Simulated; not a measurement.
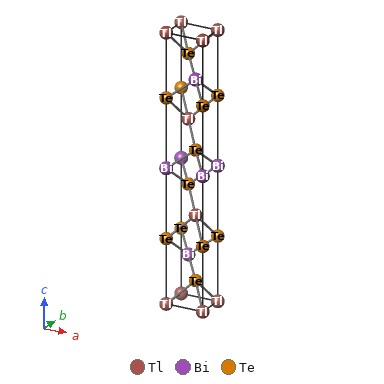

System: TlBiTe₂, space group R-3m (No. 166). The picture shows the conventional cell.

Starting cell:
```xyz
4
Lattice="2.2920 1.3233 7.9831 -2.2920 1.3233 7.9831 0.0000 -2.6466 7.9831" Properties=species:S:1:pos:R:3 pbc="T T T"
Tl    0.0000    0.0000    0.0000
Bi    0.0000    0.0000   11.9746
Te    0.0000    0.0000   18.1855
Te    0.0000    0.0000    5.7638
```

Input of one of the runs behind the figure:
```
crystal:
  lattice:
    - [2.2982941182, 1.3269207278, 7.9231611451]
    - [-2.2982941182, 1.3269207278, 7.9231611451]
    - [0.0, -2.6538414557, 7.9231611451]
  atoms:
    - { symbol: Tl, position: [0.0, 0.0, 0.0] }
    - { symbol: Bi, position: [0.5, 0.5, 0.5] }
    - { symbol: Te, position: [0.7591112408, 0.7591112408, 0.7591112408] }
    - { symbol: Te, position: [0.2408887592, 0.2408887592, 0.2408887592] }
basis:
  ecutwfc: 420
kpoints:
  mp_grid: { grid: [9, 9, 9] }
hamiltonian:
  xc: pbe
scf:
  occupations: { method: gaussian, width: 0.02 }
output:
  forces: true
  stress: true
  eigenvalues: true
relax:
  adjacent_minimum: "off"
  f_tol: 0.005
  max_steps: 80
  cell: { stress_tol: 0.05 }
```

Run as:
```bash
dft run input.yaml --threads 1 --pin off --max-ram 2560MiB --backend cpu --events-out ev --progress --plain --runs-dir out
```

How it was computed, with an electronic-structure code: third-order Birch-Murnaghan fit to density functional energies at scaled volumes of the given relaxed cell, shape and atoms relaxed at each volume (as far as symmetry leaves them free); energies count from the fitted minimum; plane waves with PAW datasets, Γ-centred k mesh. Level: PBE, no spin polarisation.

wave cutoff 420 eV; k mesh 9×9×9; occupations Gaussian; smearing width 0.02 eV.

Predict the energy above the minimum and pressure against volume. The volume takes the values 33.051, 34.141, 35.230, 36.320, 37.410, 38.499, 39.952 Å³/atom.

A third-order Birch–Murnaghan fit gives V0 = 36.31 Å³/atom, B0 = 28.1 GPa and B′ = 5.1. The energy above the minimum is 31.0 meV/atom at volume 33.051 Å³/atom and 26.4 meV/atom at 39.952 Å³/atom; the lowest computed point is at volume 36.320 Å³/atom (0.0 meV/atom). The pressure falls from 3.36 GPa at volume 33.051 Å³/atom to −2.12 GPa at 39.952 Å³/atom, and changes sign near 36.3 Å³/atom.

| volume (Å³/atom) | energy above the minimum (meV/atom) | pressure (GPa) |
| --- | --- | --- |
| 33.051 | 31.0 | 3.36 |
| 34.141 | 12.9 | 2.03 |
| 35.230 | 3.0 | 0.93 |
| 36.320 | 0.0 | −0.01 |
| 37.410 | 2.7 | −0.79 |
| 38.499 | 10.3 | −1.43 |
| 39.952 | 26.4 | −2.12 |

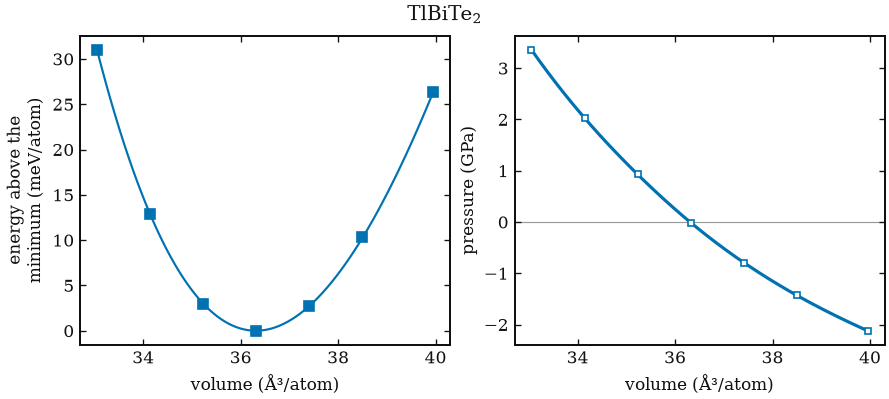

Caveats: a crossing between the sampled k points may be missed; odd k mesh can miss points on the zone edge.

Cost: 6 of the runs behind this (PBE fixed-volume relaxation; inputs of 4 atoms) took 99 s to 2.3 min of wall time each (median 2 min), on one thread of Intel Xeon Platinum 8259CL (Skylake/Cascade Lake). The hosts were shared with other jobs. The program was a development build.
